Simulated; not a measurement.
Cost and result for the equilibrium volume of CuI

**What was measured.** The equilibrium volume of CuI (Marshite) (F-43m) is reported as 27.71 Å³/atom at 300 K (a printed reference work). The runs below try to reproduce it.

```cif
data_structure
_symmetry_space_group_name_H-M 'F-43m'
_symmetry_Int_Tables_number 216
_cell_length_a 6.0630
_cell_length_b 6.0630
_cell_length_c 6.0630
_cell_angle_alpha 90.000
_cell_angle_beta 90.000
_cell_angle_gamma 90.000
_cell_volume 222.88
loop_
_atom_site_label
_atom_site_type_symbol
_atom_site_symmetry_multiplicity
_atom_site_Wyckoff_symbol
_atom_site_fract_x
_atom_site_fract_y
_atom_site_fract_z
_atom_site_occupancy
I1 I 4 a 0.00000 0.00000 0.00000 1
Cu1 Cu 4 c 0.25000 0.25000 0.25000 1
```

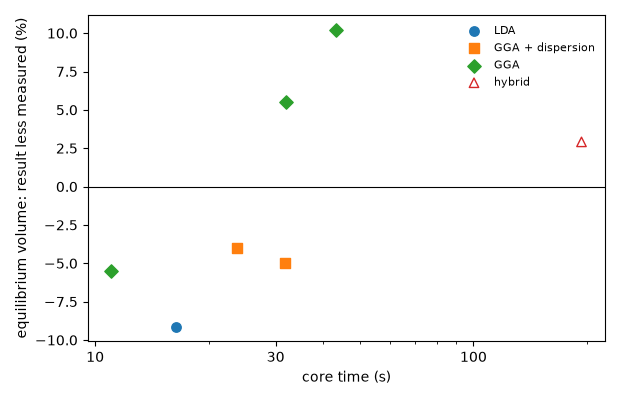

Miss against cost for the timed runs; open symbols mark coarse meshes.

```tsv
rung	level	program and potentials	cutoff (eV)	k mesh	core time	chip	equilibrium volume (Å³/atom)	miss	notes
GGA	PBEsol	unnamed code, built-in PAW	420	8 × 8 × 8	11 s	Arm Neoverse V1	26.19	-5.5 %	potentials made for PBE, which the program adapts in part
LDA	LDA	unnamed code, built-in PAW	420	8 × 8 × 8	16 s	Arm Neoverse V1	25.18	-9.1 %	potentials made for PBE, which the program adapts in part
GGA + dispersion	PBE+D4	unnamed code, built-in PAW	420	8 × 8 × 8	24 s	Intel Xeon Skylake/Cascade Lake	26.60	-4.0 %	-
GGA + dispersion	RPBE+D4	unnamed code, built-in PAW	420	8 × 8 × 8	32 s	Intel Xeon Skylake/Cascade Lake	26.34	-4.9 %	potentials made for PBE, which the program adapts in part
GGA	revPBE	unnamed code, built-in PAW	420	8 × 8 × 8	32 s	Intel Xeon Skylake/Cascade Lake	29.23	+5.5 %	potentials made for PBE, which the program adapts in part
GGA	BLYP	unnamed code, built-in PAW	420	8 × 8 × 8	43 s	Intel Xeon Skylake/Cascade Lake	30.54	+10.2 %	potentials made for PBE, which the program adapts in part
hybrid	HSE03	unnamed code, built-in PAW	420	4 × 4 × 4	3.2 min	Intel Xeon Skylake/Cascade Lake	28.52	+2.9 %	coarse mesh; potentials made for PBE, which the program adapts in part
```

Times are single runs on shared hosts and different chips, so they are rough; meshes, cutoffs and the tasks' sizes weigh on the time. Task: relaxation of cell and atoms. All rows: no spin polarisation. Meshes differ between rows, which moves values too. Meshes are those of the run's cell of 2 atoms unless a note names another. Relaxations stop with up to 0.15 GPa left, so their last digit isn't settled. Misses use the values as printed. Runs on faulty files, with rough fits or with known faults for this quantity aren't shown. No row holds spin-orbit coupling.

By rung: LDA 25.18; GGA 26.19 to 30.54; GGA + dispersion 26.34 to 26.60; hybrid on coarse meshes 28.52 (Å³/atom). Measured: 27.71 Å³/atom at 300 K (a printed reference work). Closest, coarse meshes and atomic bases left aside, is PBE+D4 (-4.0 %). The runs are for a static lattice, while measurements hold temperature and zero-point motion.
